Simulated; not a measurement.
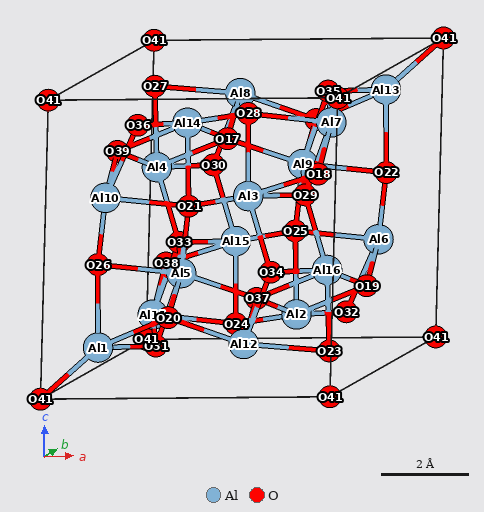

This is the input geometry for a relaxation of a defect cell of composition Al₁₆O₂₅ (cell charge −1). A ball-and-stick model of the cell of the calculation, seen slightly off an axis.

Case: O interstitial, charge -1, atoms relaxed at the host's cell.

All numbers below come from an electronic-structure code, DFT PBEsol, scalar-relativistic, plane waves, PAW.

(plane-wave cutoff 420 eV; k-point mesh 2 × 2 × 2; occupations gaussian; smearing width 0.01 eV; mesh shifted by (0.5, 0.5, 0.5); collinear spin; atoms relaxed in a fixed cell; force threshold 0.025 eV/Å; at most 45 steps)

```
CELL_PARAMETERS angstrom
-4.77386 -2.75619 4.33829
4.77386 -2.75619 4.33829
0.00000 5.51238 4.33829
ATOMIC_POSITIONS crystal
Al 0.14287 0.14287 0.14287
Al 0.64435 0.64584 0.14918
Al 0.64584 0.14918 0.64435
Al 0.14918 0.64435 0.64584
Al 0.34903 0.34903 0.34903
Al 0.84716 0.85112 0.35769
Al 0.85112 0.35769 0.84716
Al 0.35769 0.84716 0.85112
Al 0.65097 0.65097 0.65097
Al 0.15284 0.14888 0.64231
Al 0.14888 0.64231 0.15284
Al 0.64231 0.15284 0.14888
Al 0.85713 0.85713 0.85713
Al 0.35565 0.35416 0.85082
Al 0.35416 0.85082 0.35565
Al 0.85082 0.35565 0.35416
O 0.40809 0.59564 0.74878
O 0.90097 0.10602 0.72436
O 0.90042 0.60131 0.25193
O 0.39916 0.09580 0.25040
O 0.40436 0.25122 0.59191
O 0.90420 0.74960 0.60084
O 0.89398 0.27564 0.09903
O 0.39869 0.74807 0.09958
O 0.59564 0.74878 0.40809
O 0.09580 0.25040 0.39916
O 0.10602 0.72436 0.90097
O 0.60131 0.25193 0.90042
O 0.74878 0.40809 0.59564
O 0.25193 0.90042 0.60131
O 0.25040 0.39916 0.09580
O 0.72436 0.90097 0.10602
O 0.25122 0.59191 0.40436
O 0.74807 0.09958 0.39869
O 0.74960 0.60084 0.90420
O 0.27564 0.09903 0.89398
O 0.59191 0.40436 0.25122
O 0.09903 0.89398 0.27564
O 0.09958 0.39869 0.74807
O 0.60084 0.90420 0.74960
O 0.00000 0.00000 0.00000
```

Q: Predict the outcome.

A: The energy falls by 0.414 eV per cell of the calculation in 3 accepted moves (4 points after the start). The largest force component goes from 1.9 to 0.009 eV/Å. 1 step only repeated the SCF at the same geometry. The largest moves, 0.064 Å, are those of Al1 and Al13. Al13 goes along [1 1 1]. Largest moves by element: Al 0.064 Å, O 0.056 Å. The lattice vectors keep their values. Among the contacts that change: Al13–O41 1.859 → 1.796 Å, Al13–O22 1.996 → 2.042 Å, Al14–O36 1.911 → 1.867 Å, Al10–O39 1.953 → 1.928 Å. Among the angles between lasting bonds that change: O23–Al12–O32 99.6° → 103.5°, Al6–O32–Al13 124.0° → 120.2°, Al2–O32–Al12 141.3° → 144.0°.

The end point in the same view:

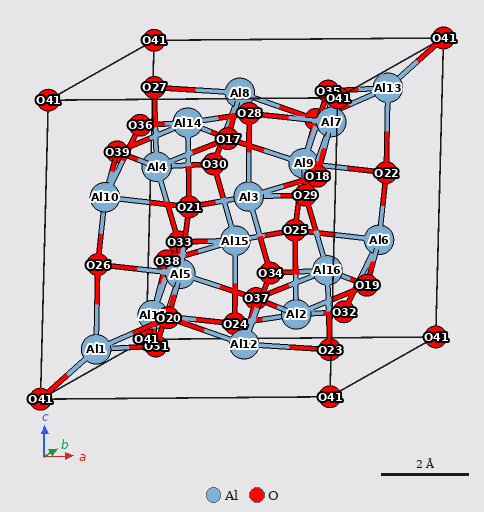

Limits of the set-up: the k-point mesh may be coarse for a cell with partly filled bands; the periodic images lie only 7.0 Å apart, so the values are limited by the cell's size; the cell is charged, on a uniform background, and energies carry no finite-size correction.

The PBEsol relaxation behind this (41 atoms in its input) took 21 s on 4 threads of Intel Xeon Platinum 8488C (Sapphire Rapids), with a peak memory of 1.2 GiB. Launch command: `dft run input.yaml --threads 4 --pin off --max-ram 10240MiB --backend cpu --events-out ev --progress --plain --runs-dir out`. The machine was shared with other jobs. The program was a development build.
